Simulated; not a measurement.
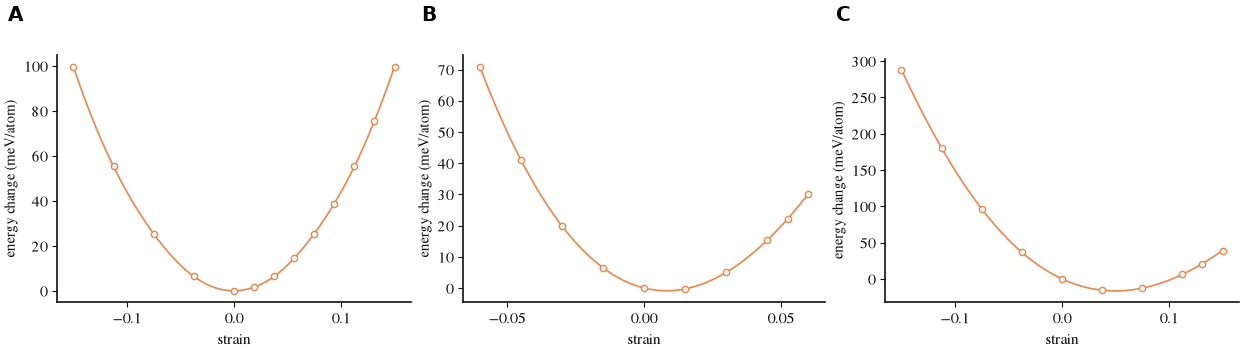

Each panel shows the energy change against strain for one of these solids: AlRu, Pm-3m (No. 221), 13.4 Å³/atom, strain pattern [1, 0, 0, 0, 0, 0]; Cu, Fm-3m (No. 225), 11.8 Å³/atom, strain pattern [1, -1, 0, 0, 0, 0]; Sn, Fd-3m (No. 227), 34.2 Å³/atom, strain pattern [0, 0, 1, 0, 0, 0].

Calculation: homogeneous strain of a crystal along one Voigt pattern with engineering shear, fractional coordinates fixed, by plane-wave density functional theory with PAW datasets, free energies less that of the undisturbed cell, pressure positive in compression; scalar-relativistic. Level: PBE, no spin polarisation.

Match the panels to the solids.

A is Cu (energy change from 0.00 meV/atom to 99.71 meV/atom); B is AlRu (energy change from −0.30 meV/atom to 70.95 meV/atom); C is Sn (energy change from −16 meV/atom to 288 meV/atom).

For AlRu, limits of the calculation: reference crystal is not relaxed.

For Cu, limits of the calculation: reference crystal is not relaxed.

For Sn, limits of the calculation: reference crystal is not relaxed.

Cost: 29 of the runs behind this (PBE single point) took 3.1 to 24 s of wall time each (median 13 s), on one thread of various Intel Xeon processors. Launch command: `dft run input.yaml --threads 1 --pin off --max-ram 2560MiB --backend cpu --events-out ev --progress --plain --runs-dir out`. The hosts were shared, so the times are rough. The program was a development build.
